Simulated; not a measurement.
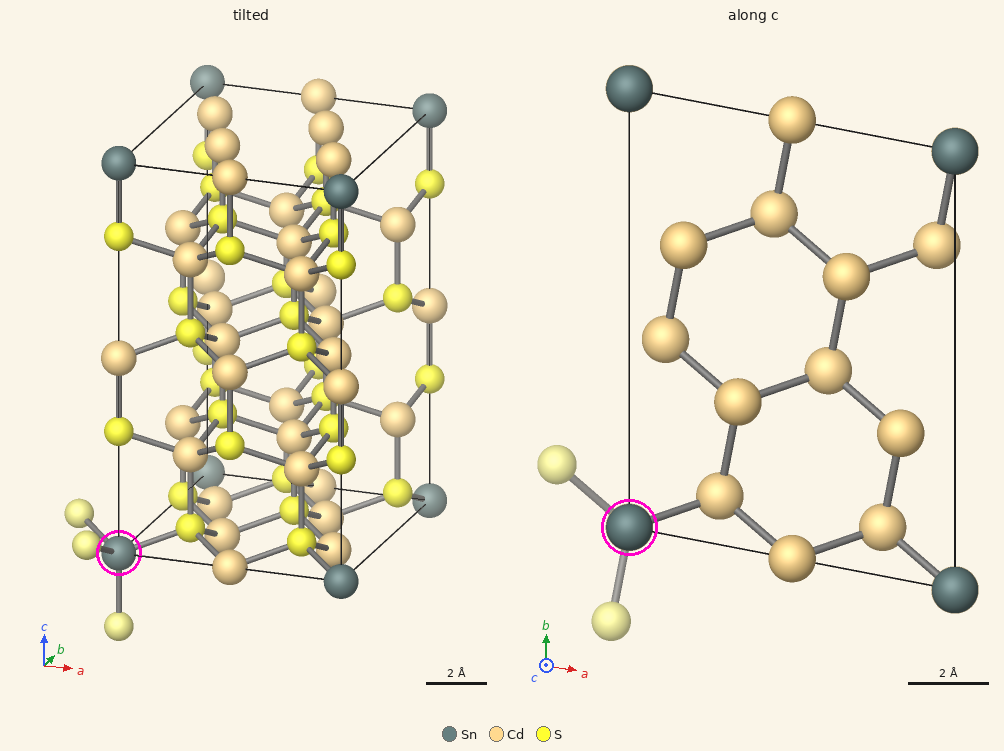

Drawn in the ball-and-stick manner and seen slightly off an axis and along the c axis. The outline marks the cell (the run's own, in a reduced setting). The neighbours of the ringed atom that lie outside the box are added in fainter colours.

Cell parameters: a = 8.300 Å, b = 10.980 Å, c = 13.474 Å, α = 90.00°, β = 90.00°, γ = 100.89°.

Pairs joined by sticks: Cd–S up to 3.18 Å, S–Sn up to 3.17 Å (cut-off distances).

The composition is Cd23SnS24.

**Describe the environment of the Cd atoms.**

Each Cd has four S in a tetrahedral arrangement at about 2.5 Å.

**What is the environment of the ringed atom?**

It is the only tin atom in the cell, bonded to four S in a tetrahedral arrangement at about 2.5 Å.

**How do the bonded atoms link up through the crystal?**

The bonds build a three-dimensional framework.

The cell started as a structure as deposited in the Crystallography Open Database, repeated into a supercell with a point defect put in. Earlier steps of the study may have refined or changed the cell and positions. An electronic-structure calculation with the program was run on it.

At this level of theory the cell isn't at rest (force components up to 1.3 eV/Å), so its distances can differ from those at equilibrium, the more so the softer the solid.

A run of the calculation behind this (48 atoms in its input) needed 2.9 min (wall time) on 4 threads of Arm Neoverse V2, with a peak memory of 7.6 GiB. Launch command: `dft run input.yaml --threads 4 --pin off --max-ram 10240MiB --backend cpu --events-out ev --progress --plain --runs-dir out`. The host was shared with other jobs. The program was a development build.
